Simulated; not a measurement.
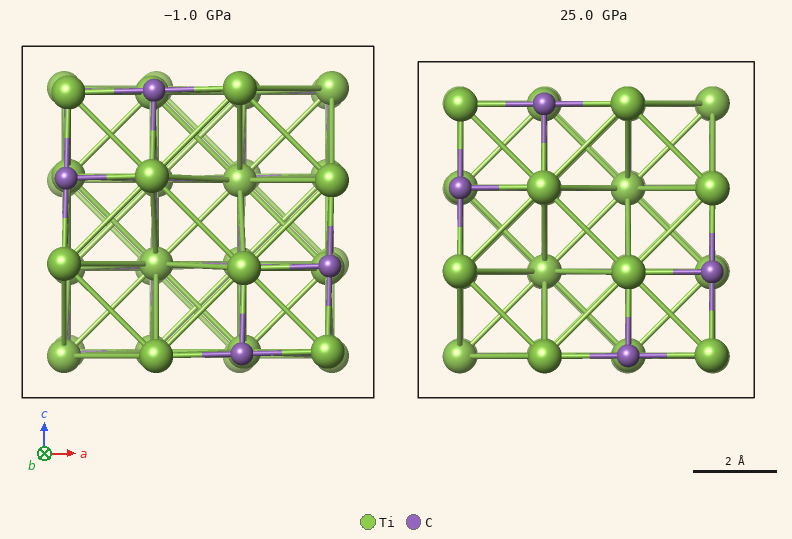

A crystal of Ti2C (set up in Fd-3m), relaxed (cell and atoms) at several target pressures. The picture shows the first and the last member. A ball-and-stick model of the conventional cell (4 times the calculation's cell), seen along the b axis. Lengths and directions refer to the drawn axes.

Computed with an electronic-structure code: DFT PBEsol, scalar-relativistic, plane waves, PAW. Set-up: plane-wave cutoff 420 eV; k-point mesh 8 × 8 × 8; occupations gaussian; smearing width 0.1 eV; no spin polarisation; cell and atoms relaxed; force threshold 0.008 eV/Å.

```tsv
pressure (GPa)	volume (Å³/atom)	a (Å)
−1.0	13.104	8.568
0.0	13.017	8.549
1.0	12.930	8.530
4.0	12.692	8.477
12.0	?	?
25.0	11.437	8.188
```

> Fill in the missing row.

Murnaghan's form V = V₀(1 + B′P/B₀)^(−1/B′), with V₀ = 13.017 Å³ from the row at zero pressure, fits the other rows with B₀ = 151 GPa and B′ = 3.69 (largest miss 0.002 Å³). At 12.0 GPa it gives 13.017 × (1 + 3.69 × 12.0/151)^(−1/3.69) = 12.141 Å³ per atom. The calculation gives 12.147 Å³/atom (a = 8.354 Å). The estimate is 0.006 Å³/atom too low. From the first member to the last: Ti–Ti 3.178 → 2.936 Å, Ti–Ti 3.031 → 2.895 Å, C–Ti 2.091 → 2.033 Å.

The whole series:

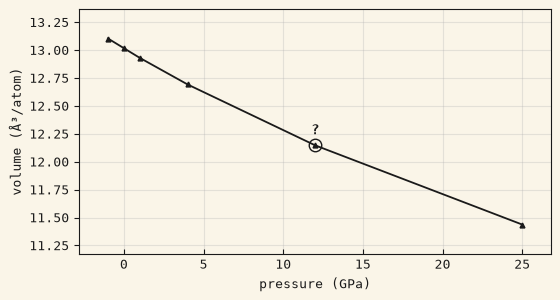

Run times: 6 of the runs behind this (inputs of 12 atoms) needed 2.2 to 3.5 min of wall time each (median 2.4 min), on 2 threads of Intel Xeon at 2.5 GHz (Skylake/Cascade Lake). Among them: PBEsol cell relaxation, 3.5 min. Launch command: `dft run input.yaml --threads 2 --pin off --max-ram 5120MiB --backend cpu --events-out ev --progress --plain --runs-dir out`. The hosts were shared, and the program was a development build.
